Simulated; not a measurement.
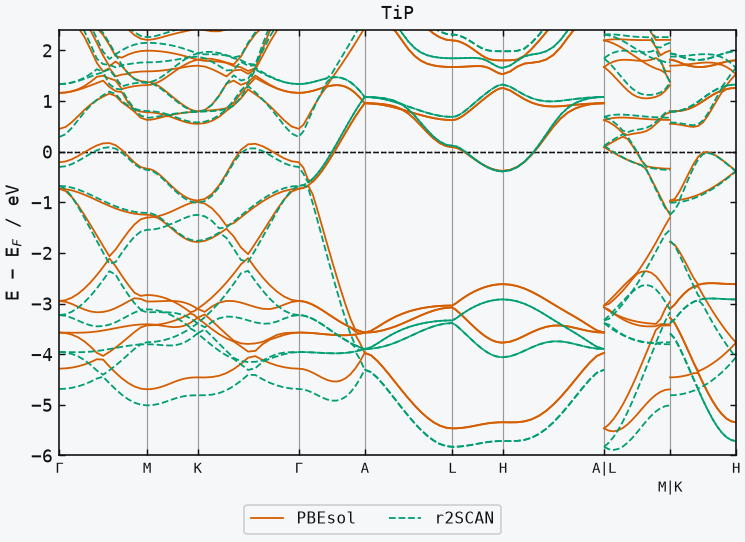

Band structures of TiP, space group P6_3/mmc, 4 atoms in the cell (a = 4.234 Å, c = 4.871 Å (hexagonal axes)), by two methods on the same cell. Each is counted from its own Fermi level.

**How do the methods compare?**

Both give a metal. Levels within 1 eV of the Fermi level in either run differ by 0.06 eV on average and by 0.26 eV at most (at K). Filled levels 1 to 5 eV under it lie 0.29 eV higher on average in PBEsol than in r2SCAN.

Settings. PBEsol: built-in PAW, no spin polarisation, no spin-orbit coupling, 4×4×3 k mesh, 420 eV cutoff, Fermi-Dirac smearing of 0.05 eV. r2SCAN: built-in PAW, no spin polarisation, no spin-orbit coupling, 4×4×3 k mesh, 500 eV cutoff, Fermi-Dirac smearing of 0.05 eV.

The cell is at −1 GPa in r2SCAN and −4 GPa in PBEsol. The k mesh is coarse, so the values aren't converged. The PAW data sets were made with another functional. The cell comes from a database of computed structures, and whether it is the stable form of this composition wasn't checked.

Wall-clock times with 4 atoms in the input: PBEsol band structure, 6.4 s; r2SCAN band structure, 12 s. They ran on 2 threads of Intel Xeon at 2.5 GHz (Skylake/Cascade Lake). This isn't a like-for-like benchmark. The hosts were shared, and the program was a development build.
